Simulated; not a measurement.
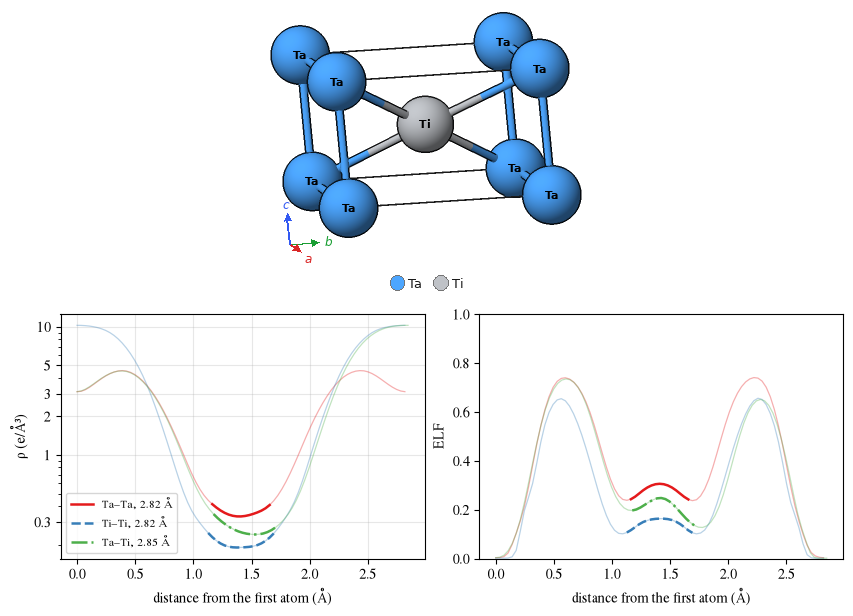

The picture shows: TaTi. Valence electron density and ELF along straight lines between neighbouring atoms. Thin, pale parts lie inside the atomic spheres. The structure is drawn too.

Space group P1; a structure from a database of computed crystals, not necessarily the ambient phase; changed on purpose from its base cell (atoms moved at random by about 0.05 A); computed pressure about −4 GPa in this cell.

Computed with an electronic-structure code, Kohn-Sham DFT of a periodic cell, PBEsol, built-in PAW.

Core electrons are frozen (PAW), and the valence fields are smoothed inside the atomic spheres.

Input file:

```
crystal:
  lattice:
    - [1.632875675, -2.29749265, 0.0]
    - [1.632875675, 2.29749265, 0.0]
    - [0.0, 0.0, 4.68412869]
  atoms:
    - { symbol: Ta, position: [0.01384, -0.000549, -0.000349] }
    - { symbol: Ti, position: [0.504997, 0.502969, 0.500844] }
hamiltonian:
  xc: pbesol
  pseudopotentials: { kind: paw }
kpoints:
  mp_grid: { grid: [10, 10, 6] }
scf:
  occupations: { method: fermi_dirac, width: 0.05 }
output:
  forces: true
  stress: true
  eigenvalues: true
  write_density: true
  write_potential: true
  elf: true
  volumetric_format: npy
```

Launched as:

```sh
dft run input.yaml --threads 2 --pin off --max-ram 5632MiB --backend cpu --events-out ev --progress --plain --runs-dir out
```

Below, planes, directions and counts refer to the standardised cell (a = 2.82 Å, b = 4.68 Å, c = 2.82 Å, α = 90.00°, β = 109.20°, γ = 90.00°).

> What can be read from the curves?

Ta–Ta (2.82 Å): ρ is about 0.33 e/Å³ halfway; the ELF is about 0.30 at the midpoint.
Ti–Ti (2.82 Å): ρ is about 0.19 e/Å³ halfway; the ELF is about 0.15 at the midpoint: no localised pair shows between them.
Ta–Ti (2.85 Å): the density is about 0.25 e/Å³ at the midpoint; the ELF is about 0.25 at the midpoint: no shared electron pair shows on this line.
